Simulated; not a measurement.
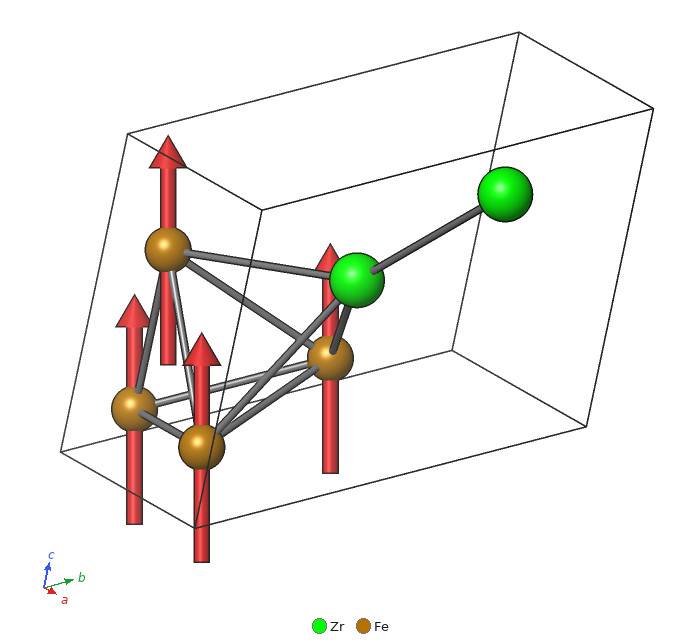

This ball-and-stick model is shown slightly off an axis. The parallelepiped is the simulation cell. Arrows are the site magnetic moments above 0.25 μB; longer means larger, and red and blue are up and down (without spin-orbit coupling the axis itself is arbitrary).

This is the state reached for ZrFe$_{2}$. The calculation: unnamed code, DFT PBEsol, scalar-relativistic, plane waves, PAW, with a basis cut at 420 eV, a 10×10×10 grid in reciprocal space, Gaussian smearing of 0.1 eV, collinear spins.

What do the arrows say about the order?

Answer. Parallel main moments (within this cell). Site moments: 4 Fe +1.1 μB. The net spin moment of the whole cell is 3.7 μB, including what lies between the atoms and on sites without an arrow.

It derives from a structure based on an entry of the Crystallography Open Database. The cell was then strained or its atoms displaced on purpose. The program was used for an electronic-structure calculation on it.

At this level of theory the run's own cell isn't at rest (compressed, at 17 GPa), so its distances can differ from those at equilibrium, the more so the softer the solid, and its magnetic state may change on relaxation.

The PBEsol single point behind this (6 atoms in its input) needed 97 s of wall time on one thread of Arm Neoverse N1, with a peak memory of 0.6 GiB. Command: `dft run input.yaml --threads 1 --pin off --max-ram 2560MiB --backend cpu --events-out ev --progress --plain --runs-dir out`. The host was shared, so the time is rough. The program was a development build.
